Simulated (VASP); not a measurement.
NdCd₂ (space group P-3m1, No. 164): a cell listed in the Materials Project, as set up for an electronic-structure calculation.

```cif
data_structure
_symmetry_space_group_name_H-M 'P-3m1'
_symmetry_Int_Tables_number 164
_cell_length_a 5.5239
_cell_length_b 5.5239
_cell_length_c 3.4202
_cell_angle_alpha 90.000
_cell_angle_beta 90.000
_cell_angle_gamma 120.000
_cell_volume 90.38
loop_
_atom_site_label
_atom_site_type_symbol
_atom_site_symmetry_multiplicity
_atom_site_Wyckoff_symbol
_atom_site_fract_x
_atom_site_fract_y
_atom_site_fract_z
_atom_site_occupancy
Nd1 Nd 1 a 0.00000 0.00000 0.00000 1
Cd1 Cd 2 d 0.66667 0.33333 0.04850 1
```

Bonds are taken as Cd–Cd below 3.8 Å, Cd–Nd below 3.6 Å and Nd–Nd below 3.8 Å; no other contact counts. Atoms with one bond or none are removed and atoms with two bonds are replaced by edges, until no such atom is left.

What net does this leave?

The result is a uninodal 8-connected, three-periodic net: Nd and Cd are 8-connected nodes. It is the hex net, known from the primitive hexagonal lattice. It is a single net, without interpenetration.

| node | links | point symbol | coordination sequence |
| --- | --- | --- | --- |
| Nd and Cd | 8 | 3⁶·4¹⁸·5³·6 | 8 26 56 98 152 218 296 386 488 602 |

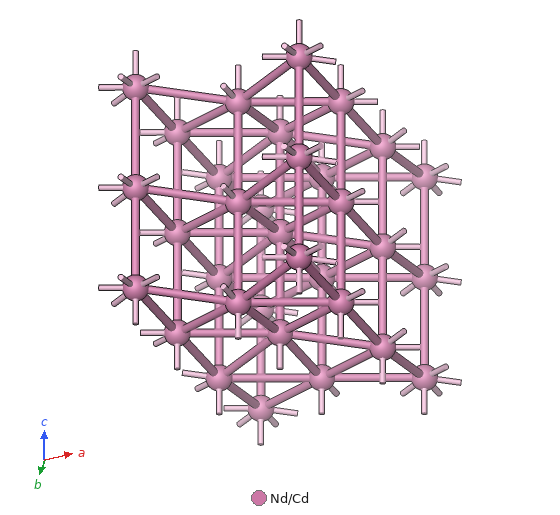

Nodes are coloured by topological kind. Short stubs are edges that leave the cut-out.

Run time: the PBE single point behind this (3 atoms in its input) needed 4.5 min of wall time on one MPI rank of Intel Xeon 6975P-C (Granite Rapids). Command: `mpirun -np 1 vasp_std > vasp.out`. The host was shared, so the time is rough.
